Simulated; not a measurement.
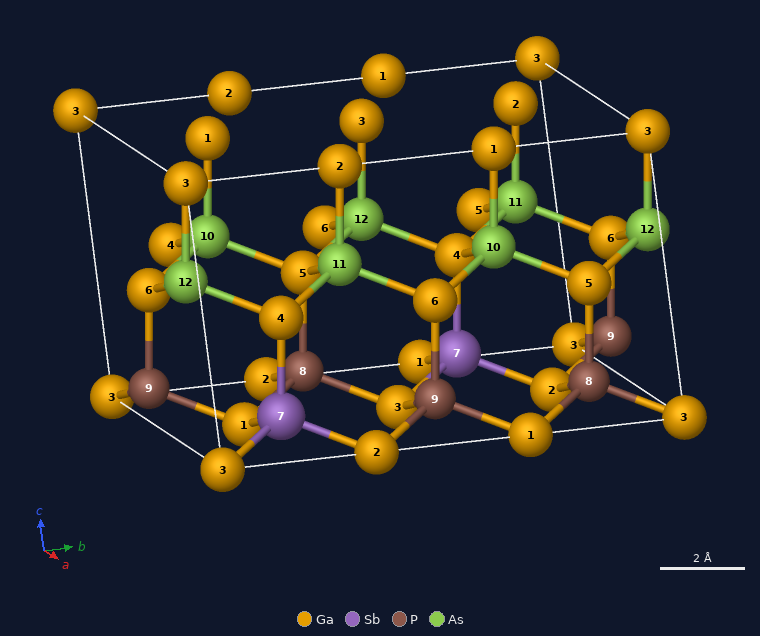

Fig. 1: The structure as given in the input (ball-and-stick view of the cell 2 times as large as that of the calculation, set on its symmetry axes, seen slightly off an axis; atoms are numbered from 1 in the order of the input). An atom can appear more than once, as a periodic image.

# Geometry relaxation of Ga$_{6}$SbAs$_{3}$P$_{2}$

Ga$_{6}$SbAs$_{3}$P$_{2}$ (Cm, 12 atoms in the cell), computed with DFT r2SCAN, scalar-relativistic, plane waves, PAW.

The structure derives from a Materials Project entry. The run did not end well. It belongs to a series of runs on one base structure; here: 1 of 3 P sites taken by Sb, cell and atoms relaxed. Figures and captions count atoms from 1; the log counts them from 0 in places.

### Input file
```yaml
crystal:
  lattice:
    - [0.0, -6.9493768083, 0.0]
    - [6.0183368565, -3.4746884042, 0.0]
    - [0.0, -2.3164589361, 6.5561420967]
  atoms:
    - { symbol: Ga, position: [0.6666013258, 0.6666666667, 1.0001960226] }
    - { symbol: Ga, position: [0.3332679925, 0.3333333333, 1.0001960226] }
    - { symbol: Ga, position: [-6.53409e-05, 1.0, 1.0001960226] }
    - { symbol: Ga, position: [0.1665678298, 0.6666666667, 0.5002965105] }
    - { symbol: Ga, position: [0.8332344965, 0.3333333333, 0.5002965105] }
    - { symbol: Ga, position: [0.4999011632, 0.0, 0.5002965105] }
    - { symbol: Sb, position: [0.0416692854, 0.6666666667, 0.8749921438] }
    - { symbol: P, position: [0.7083359521, 0.3333333333, 0.8749921438] }
    - { symbol: P, position: [0.3750026187, 1.0, 0.8749921438] }
    - { symbol: As, position: [0.5418282357, 0.6666666667, 0.374515293] }
    - { symbol: As, position: [0.2084949023, 0.3333333333, 0.374515293] }
    - { symbol: As, position: [0.875161569, 1.0, 0.374515293] }
basis:
  ecutwfc: 500
kpoints:
  mp_grid: { grid: [6, 6, 6] }
hamiltonian:
  xc: r2scan
scf:
  occupations: { method: gaussian, width: 0.1 }
output:
  forces: true
  stress: true
  eigenvalues: true
relax:
  adjacent_minimum: "off"
  f_tol: 0.015
  max_steps: 60
  cell: { stress_tol: 0.15 }
```

Hardware: 2 threads of AMD EPYC (Zen 3), 32 GiB of memory available, shared host.

Launched with:
```bash
dft run input.yaml --threads 2 --pin off --max-ram 5120MiB --backend cpu --events-out ev --progress --plain --runs-dir out
```

### Log
```
Engine: dft, x86_64-unknown-linux-gnu
Pseudopotentials: kind: paw
Pseudopotential: Ga, paw, valence charge 13, recommended cutoff 500 eV (meta_gga), Ga.paw
Pseudopotential: Sb, paw, valence charge 15, recommended cutoff 500 eV (meta_gga), Sb.paw
Pseudopotential: P, paw, valence charge 5, recommended cutoff 500 eV (meta_gga), P.paw
Pseudopotential: As, paw, valence charge 15, recommended cutoff 500 eV (meta_gga), As.paw
Functional definition: r2SCAN
  parameter k0 = 0.174
  parameter k1 = 0.065
  parameter a1 = 4.9479
  exchange = r2scan_x(k0 = k0, k1 = k1, a1 = a1)
  correlation = r2scan_c
Crystal: 12 atoms, lattice volume = 274.202 Å³
Basis set: ecut = 500 eV, 6991 PW (Γ), exchange–correlation on 216×216×216 points (64 copies of the dense FFT grid, shifted against one another)
Bands: 89, of which v1, the nominal top of the filled ones, is band 74 counted from 1 (73 counted from 0)
Symmetry: 2 space group operations
Space group: Cm (ITA 8), of the structure as read, at distance tolerance 6.5e-5 Å
k-points: 68 of 216 (time reversal used)
Non-local potential: Ga, projectors of the file, l = 0: 2, l = 1: 2, l = 2: 3, l = 3: 1
Non-local potential: Sb, projectors of the file, l = 0: 2, l = 1: 2, l = 2: 2, l = 3: 2
Non-local potential: P, projectors of the file, l = 0: 2, l = 1: 2, l = 2: 2
Non-local potential: As, projectors of the file, l = 0: 2, l = 1: 2, l = 2: 3, l = 3: 1
PAW form: soft (Blöchl's): semilocal exchange-correlation on the pseudo side does not see the compensation charge
PAW frozen core: Ga, regenerated for the run's functional (the file was generated under x = pbe(κ = 0.804, μ = 0.2195149727645171), c = pbe(β = 0.06672455060314922))
PAW frozen core: Sb, regenerated for the run's functional (the file was generated under x = pbe(κ = 0.804, μ = 0.2195149727645171), c = pbe(β = 0.06672455060314922))
PAW frozen core: P, regenerated for the run's functional (the file was generated under x = pbe(κ = 0.804, μ = 0.2195149727645171), c = pbe(β = 0.06672455060314922))
PAW frozen core: As, regenerated for the run's functional (the file was generated under x = pbe(κ = 0.804, μ = 0.2195149727645171), c = pbe(β = 0.06672455060314922))
PAW one-centre angular grid: Ga, 590 points (default); XC on 160 Gauss nodes
PAW one-centre angular grid: Sb, 590 points (default); XC on 160 Gauss nodes
PAW one-centre angular grid: P, 302 points (default); XC on 160 Gauss nodes
PAW one-centre angular grid: As, 590 points (default); XC on 160 Gauss nodes
Initial density: superposition of atomic densities (neutral atoms: chi_scale 0, normalization atom), corrected by the library's trained network
Initial wavefunctions: pseudopotential atomic-orbital guess
Functional: x = r2scan, c = r2scan; τ floored in thin density (d = 2e-4 eV/Å³)
SCF iter   1: F=—  HF=-45357.173831 eV  |F-HF|=—  |Δ(HF+E_count)|=         —  Δρ=8.04e-3  dr2=8.65e-2  dr2_τ=2.94e-2  ethr=1.77e-3  ⟨swp⟩=6.9  Hψ=25042  notcnv=0  defer=7
preconditioner: auto → Resta (q_TF=auto, 2.462 Å⁻¹)  ε∞=3.4  [insulator: Δε(μ)=1.032 eV  Ē_g=14.892 eV  σ=0.100 eV  W_gap=1.00  n_scr=72 (ndim 8)  ℏωp=23.3 eV  f_vac=0.060  D(μ)=0.00/eV (n_scr^D=0)  ε∞_Penn≈3.4]
SCF iter   2: F=—  HF=-45357.227110 eV  |F-HF|=—  |Δ(HF+E_count)|=   5.33e-2  Δρ=2.04e-3  dr2=7.01e-3  dr2_τ=3.52e-4  ethr=5.85e-5  ⟨swp⟩=2.0  Hψ=12503  notcnv=0  defer=556
SCF iter   3: F=—  HF=-45357.225745 eV  |F-HF|=—  |Δ(HF+E_count)|=   1.36e-3  Δρ=1.79e-3  dr2=3.88e-3  dr2_τ=3.63e-5  ethr=4.74e-6  ⟨swp⟩=2.0  Hψ=9168  notcnv=0  defer=556
SCF iter   4: F=—  HF=-45357.226338 eV  |F-HF|=—  |Δ(HF+E_count)|=   5.93e-4  Δρ=3.07e-4  dr2=2.48e-4  dr2_τ=4.50e-6  ethr=2.62e-6  ⟨swp⟩=3.0  Hψ=10834  notcnv=0  defer=556
SCF iter   5: F=—  HF=-45357.226296 eV  |F-HF|=—  |Δ(HF+E_count)|=   4.21e-5  Δρ=8.87e-5  dr2=2.50e-5  dr2_τ=6.99e-7  ethr=1.67e-7  ⟨swp⟩=2.0  Hψ=10528  notcnv=0  defer=556
SCF iter   6: F=—  HF=-45357.226323 eV  |F-HF|=—  |Δ(HF+E_count)|=   2.76e-5  Δρ=3.51e-5  dr2=5.42e-6  dr2_τ=1.46e-7  ethr=1.69e-8  ⟨swp⟩=2.0  Hψ=10528  notcnv=0  defer=556
SCF iter   7: F=—  HF=-45357.226326 eV  |F-HF|=—  |Δ(HF+E_count)|=   2.17e-6  Δρ=9.25e-6  dr2=3.37e-7  dr2_τ=3.72e-9  ethr=3.66e-9  ⟨swp⟩=2.0  Hψ=9100  notcnv=0  defer=556
SCF iter   8: F=-45357.226326 eV  HF=-45357.226326 eV  |F-HF|=7.66e-8  |Δ(HF+E_count)|=   4.42e-8  Δρ=4.88e-6  dr2=6.05e-8  dr2_τ=1.39e-9  ethr=6.76e-11  ⟨swp⟩=12.0  Hψ=31236  notcnv=0
SCF 1 converged in 8 iterations: F = -45357.226326 eV  dr2 = 6.05e-8
  greatest PAW one-centre occupation: 0.999 electrons in one spin orbital (limit 2), on the As atom at site 9 (counted from 0), in its partial waves of l = 2
relax step   1: F+E_penalty+E_count = -45357.22632555 eV  Δ(F+E_penalty+E_count) = +0.000e0 eV  max|allowed force component| = 2.006e0 eV/Å  Δτ_max = 0.0000 Å  P = +0.614 GPa  Ω = 274.202 Å³  (8 SCF iters, dr2 threshold 1.00e-7 eV, accepted)
Crystal: 12 atoms, lattice volume = 276.443 Å³
Basis set: ecut = 500 eV, 7029 PW (Γ), exchange–correlation on 216×216×216 points (64 copies of the dense FFT grid, shifted against one another)
Initial density: handed on by an earlier stage of this run
Initial wavefunctions: those handed on with the density
iter 1 solved again at ethr=1.75e-4 eV; its pass at ethr=3.10e-3 eV (dr2=2.59e-1 eV) is discarded
SCF iter   1: F=—  HF=-45356.859228 eV  |F-HF|=—  |Δ(HF+E_count)|=         —  Δρ=1.59e-2  dr2=2.60e-1  dr2_τ=6.66e-1  ethr=1.75e-4  ⟨swp⟩=1.3  Hψ=27567  notcnv=0
preconditioner: auto → Resta (q_TF=auto, 2.458 Å⁻¹)  ε∞=3.5  [insulator: Δε(μ)=0.875 eV  Ē_g=14.778 eV  σ=0.100 eV  W_gap=1.00  n_scr=72 (ndim 8)  ℏωp=23.2 eV  f_vac=0.055  D(μ)=0.00/eV (n_scr^D=0)  ε∞_Penn≈3.5]
SCF iter   2: F=—  HF=-45357.789188 eV  |F-HF|=—  |Δ(HF+E_count)|=   9.30e-1  Δρ=8.33e-3  dr2=5.86e-2  dr2_τ=6.86e-4  ethr=1.75e-4  ⟨swp⟩=3.1  Hψ=11267  notcnv=0
SCF iter   3: F=—  HF=-45357.805767 eV  |F-HF|=—  |Δ(HF+E_count)|=   1.66e-2  Δρ=3.24e-3  dr2=1.16e-2  dr2_τ=1.10e-4  ethr=3.96e-5  ⟨swp⟩=2.5  Hψ=9442  notcnv=0  defer=6
SCF iter   4: F=—  HF=-45357.812969 eV  |F-HF|=—  |Δ(HF+E_count)|=   7.20e-3  Δρ=7.56e-4  dr2=1.14e-3  dr2_τ=1.39e-5  ethr=7.82e-6  ⟨swp⟩=2.0  Hψ=9033  notcnv=0  defer=6
SCF iter   5: F=—  HF=-45357.812600 eV  |F-HF|=—  |Δ(HF+E_count)|=   3.70e-4  Δρ=2.69e-4  dr2=2.45e-4  dr2_τ=2.04e-6  ethr=7.72e-7  ⟨swp⟩=2.0  Hψ=9713  notcnv=0  defer=6
SCF iter   6: F=—  HF=-45357.812632 eV  |F-HF|=—  |Δ(HF+E_count)|=   3.25e-5  Δρ=7.76e-5  dr2=1.87e-5  dr2_τ=2.54e-7  ethr=1.66e-7  ⟨swp⟩=2.0  Hψ=9816  notcnv=0  defer=6
SCF iter   7: F=-45357.812646 eV  HF=-45357.812646 eV  |F-HF|=3.37e-7  |Δ(HF+E_count)|=   1.35e-5  Δρ=1.84e-5  dr2=9.23e-7  dr2_τ=2.66e-8  ethr=8.11e-10  ⟨swp⟩=6.4  Hψ=33090  notcnv=0
SCF 2 converged in 7 iterations: F = -45357.812646 eV  dr2 = 9.23e-7
relax step   2: F+E_penalty+E_count = -45357.81264596 eV  Δ(F+E_penalty+E_count) = -5.863e-1 eV  max|allowed force component| = 2.954e-1 eV/Å  Δτ_max = 0.1837 Å  P = -0.863 GPa  Ω = 276.443 Å³  energy of the carried Pulay correction = -5.362e-4 eV  (7 SCF iters, dr2 threshold 1.20e-6 eV, accepted)
Crystal: 12 atoms, lattice volume = 273.582 Å³
Basis set: ecut = 500 eV, 6929 PW (Γ), exchange–correlation on 216×216×216 points (64 copies of the dense FFT grid, shifted against one another)
iter 1 solved again at ethr=7.20e-6 eV; its pass at ethr=3.10e-3 eV (dr2=1.07e-2 eV) is discarded
SCF iter   1: F=—  HF=-45357.804423 eV  |F-HF|=—  |Δ(HF+E_count)|=         —  Δρ=2.40e-3  dr2=1.05e-2  dr2_τ=2.46e-2  ethr=7.20e-6  ⟨swp⟩=2.0  Hψ=26233  notcnv=0
preconditioner: auto → Resta (q_TF=auto, 2.463 Å⁻¹)  ε∞=3.5  [insulator: Δε(μ)=0.952 eV  Ē_g=14.747 eV  σ=0.100 eV  W_gap=1.00  n_scr=72 (ndim 8)  ℏωp=23.3 eV  f_vac=0.046  D(μ)=0.00/eV (n_scr^D=0)  ε∞_Penn≈3.5]
SCF iter   2: F=—  HF=-45357.839614 eV  |F-HF|=—  |Δ(HF+E_count)|=   3.52e-2  Δρ=1.38e-3  dr2=2.29e-3  dr2_τ=2.26e-5  ethr=7.12e-6  ⟨swp⟩=2.9  Hψ=11227  notcnv=0
SCF iter   3: F=—  HF=-45357.839848 eV  |F-HF|=—  |Δ(HF+E_count)|=   2.34e-4  Δρ=5.45e-4  dr2=5.23e-4  dr2_τ=3.12e-6  ethr=1.55e-6  ⟨swp⟩=2.6  Hψ=8742  notcnv=0
SCF iter   4: F=—  HF=-45357.839981 eV  |F-HF|=—  |Δ(HF+E_count)|=   1.34e-4  Δρ=1.21e-4  dr2=3.55e-5  dr2_τ=4.76e-7  ethr=3.53e-7  ⟨swp⟩=2.0  Hψ=9722  notcnv=0
SCF iter   5: F=—  HF=-45357.839960 eV  |F-HF|=—  |Δ(HF+E_count)|=   2.12e-5  Δρ=4.79e-5  dr2=7.45e-6  dr2_τ=9.39e-8  ethr=2.40e-8  ⟨swp⟩=2.0  Hψ=11084  notcnv=0
SCF iter   6: F=-45357.839962 eV  HF=-45357.839962 eV  |F-HF|=1.90e-7  |Δ(HF+E_count)|=   1.33e-6  Δρ=1.13e-5  dr2=4.68e-7  dr2_τ=1.35e-8  ethr=8.11e-10  ⟨swp⟩=5.4  Hψ=31336  notcnv=0
SCF 3 converged in 6 iterations: F = -45357.839962 eV  dr2 = 4.68e-7
relax step   3: F+E_penalty+E_count = -45357.83996175 eV  Δ(F+E_penalty+E_count) = -2.732e-2 eV  max|allowed force component| = 9.706e-2 eV/Å  Δτ_max = 0.0369 Å  P = -0.105 GPa  Ω = 273.582 Å³  energy of the carried Pulay correction = +1.492e-4 eV  (6 SCF iters, dr2 threshold 1.20e-6 eV, accepted)
```

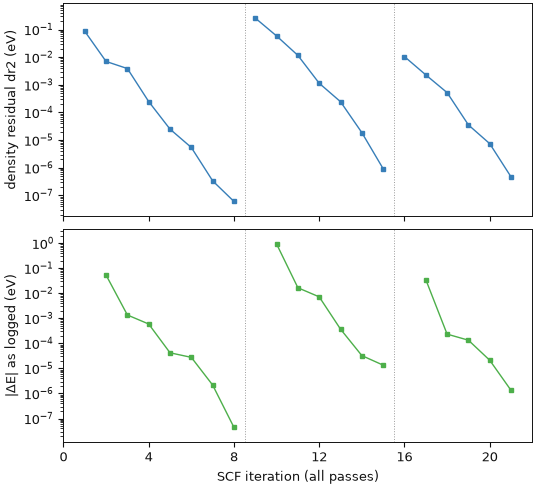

Fig. 2: Convergence of the self-consistent field: density residual dr2 and size of the energy change against the SCF iteration. The dotted lines part the SCF passes of the relaxation: geometry steps, rejected trials and re-solves on a re-selected basis. The passes take 8, 7 and 6 iterations.

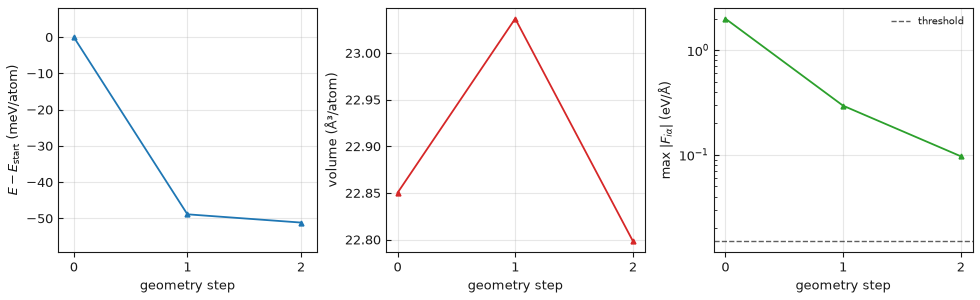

Fig. 3: Progress of the relaxation, step by step (the first geometry is step 0 here and step 1 in the log).

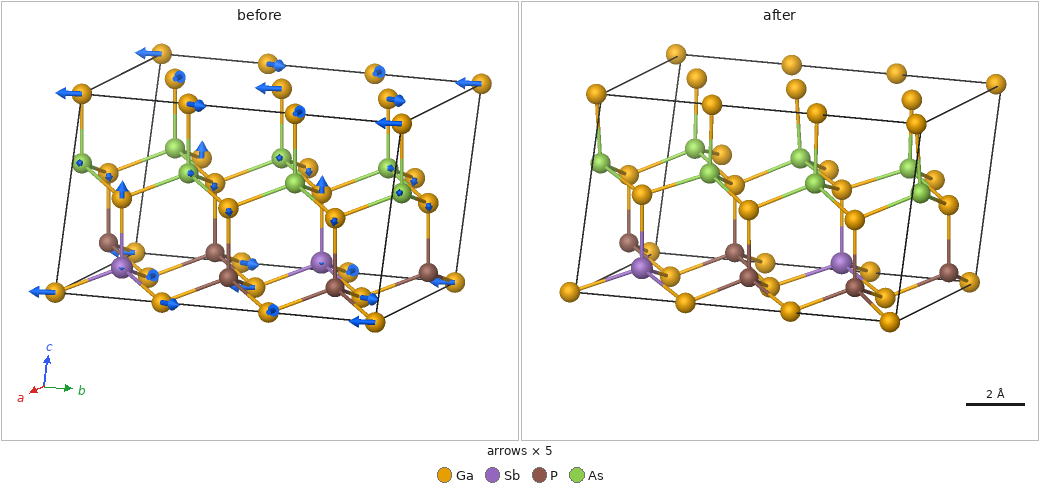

Fig. 4: Before (left) and after (right) the relaxation, at one scale (ball-and-stick view of the cell 2 times as large as that of the calculation, set on its symmetry axes, seen slightly off an axis). The blue arrows give the displacements (without the part carried along by the change of the cell), magnified 5 times. The run was cut off at its time limit before it had confirmed the relaxation, so the last structure need not be the relaxed one. After 2 geometry steps the energy has fallen by 51.1 meV per atom. Largest force component: 2 eV/Å at the start, 0.097 eV/Å at the end. Pressure: 0.61 GPa at the start and −0.11 GPa at the end. The largest moves relative to the cell, 0.19 Å, are those of Ga2 and Ga3. By element the largest moves are Ga 0.19 Å, As 0.05 Å, Sb 0.02 Å, P 0.01 Å. The volume changes by −0.2 %, with a 6.949 → 6.948 Å (0.0 %), b 12.037 → 12.041 Å (0.0 %), c 6.953 → 6.935 Å (−0.3 %). Among the contacts that change: Ga2–Sb7 2.458 → 2.623 Å, Ga1–Sb7 2.458 → 2.608 Å, Ga4–Sb7 2.457 → 2.594 Å, Ga1–P8 2.458 → 2.375 Å. Among the angles that change: Ga1–As10–Ga4 109.6° → 102.8°, P8–Ga2–P9 109.4° → 115.8°, Sb7–Ga2–As11 109.5° → 104.1°. The space group stays Cm (No. 8). (Atoms are counted from 1 in the order of the input.)

```
Crystal: 12 atoms, lattice volume = 272.808 Å³
Basis set: ecut = 500 eV, 6905 PW (Γ), exchange–correlation on 216×216×216 points (64 copies of the dense FFT grid, shifted against one another)
```

### Trajectory as extended XYZ (Å, eV, eV/Å), 3 frames, from step=1 to step=3
```
12
Lattice="0.0000 -6.9494 0.0000 6.0183 -3.4747 0.0000 0.0000 -2.3165 6.5561" Properties=species:S:1:pos:R:3:forces:R:3 step=1 energy=-45357.22633 pressure_GPa=0.61
Ga    4.0122   -9.2658    6.5574    0.0000   2.0063   0.1174
Ga    2.0061   -5.7911    6.5574   -1.7633  -1.0045   0.1107
Ga    6.0183   -5.7911    6.5574    1.7633  -1.0045   0.1107
Ga    4.0122   -4.6329    3.2800    0.0000  -0.0285  -1.5678
Ga    2.0061   -8.1076    3.2800   -0.0167   0.0149   0.5457
Ga    0.0000   -4.6329    3.2800    0.0167   0.0149   0.5457
Sb    4.0122   -4.6329    5.7366    0.0000   0.0107  -0.0511
P     2.0061   -8.1076    5.7366    0.0082  -0.0057   0.0601
P     6.0183   -8.1076    5.7366   -0.0082  -0.0057   0.0601
As    4.0122   -6.9494    2.4554    0.0000   0.0928   0.0211
As    2.0061   -3.4747    2.4554   -0.0805  -0.0454   0.0238
As    6.0183  -10.4241    2.4554    0.0805  -0.0454   0.0238
12
Lattice="0.0000 -6.9695 -0.0017 6.0363 -3.4847 -0.0008 0.0000 -2.3216 6.5704" Properties=species:S:1:pos:R:3:forces:R:3 step=2 energy=-45357.81265 pressure_GPa=-0.86
Ga    4.0242   -9.1206    6.5847    0.0000  -0.1857  -0.1537
Ga    1.8494   -5.8923    6.5805    0.0014   0.0863  -0.2136
Ga    6.1991   -5.8923    6.5805   -0.0014   0.0863  -0.2136
Ga    4.0242   -4.6171    3.1265    0.0000  -0.0631   0.2954
Ga    2.0372   -8.1441    3.3442   -0.0546   0.0560   0.0719
Ga   -0.0250   -4.6594    3.3450    0.0546   0.0560   0.0719
Sb    4.0242   -4.6480    5.7444    0.0000   0.0670   0.0064
P     2.0206   -8.1285    5.7468    0.0311  -0.0353   0.1024
P     6.0279   -8.1285    5.7468   -0.0311  -0.0353   0.1024
As    4.0242   -6.9675    2.4658    0.0000   0.0240  -0.0448
As    1.9427   -3.4841    2.4639    0.1424  -0.0281  -0.0123
As    6.1058  -10.4536    2.4623   -0.1424  -0.0281  -0.0123
12
Lattice="0.0000 -6.9480 -0.0052 6.0207 -3.4740 -0.0026 0.0000 -2.3111 6.5384" Properties=species:S:1:pos:R:3:forces:R:3 step=3 energy=-45357.83996 pressure_GPa=-0.11
Ga    4.0138   -9.0994    6.5383    0.0000  -0.0599   0.0022
Ga    1.8388   -5.8663    6.5272    0.0077   0.0272  -0.0055
Ga    6.1887   -5.8663    6.5272   -0.0077   0.0272  -0.0055
Ga    4.0138   -4.6161    3.1431    0.0000  -0.0285   0.0856
Ga    2.0196   -8.1088    3.3258   -0.0423   0.0223  -0.0310
Ga   -0.0127   -4.6348    3.3284    0.0423   0.0223  -0.0310
Sb    4.0138   -4.6318    5.7375    0.0000   0.0207  -0.0971
P     2.0216   -8.0997    5.7184    0.0016  -0.0129   0.0112
P     6.0060   -8.0997    5.7184   -0.0016  -0.0129   0.0112
As    4.0138   -6.9489    2.4476    0.0000   0.0377   0.0072
As    1.9596   -3.4708    2.4446   -0.0040  -0.0216   0.0263
As    6.0680  -10.4188    2.4394    0.0040  -0.0216   0.0263
```

### What the run reported

| quantity | value |
| --- | --- |
| outcome | stopped at the time limit |
| space group (tolerance 0.01 Å) | Cm (8) |
| final cell | a = 6.948 Å, b = 6.951 Å, c = 6.935 Å, α = 80.43°, β = 70.58°, γ = 60.01° |
| wall time | 7.5 min (CPU time 15 min) |
| peak memory | 2.2 GiB |

### What went wrong

The run was cut off by its time limit, so the output is incomplete.
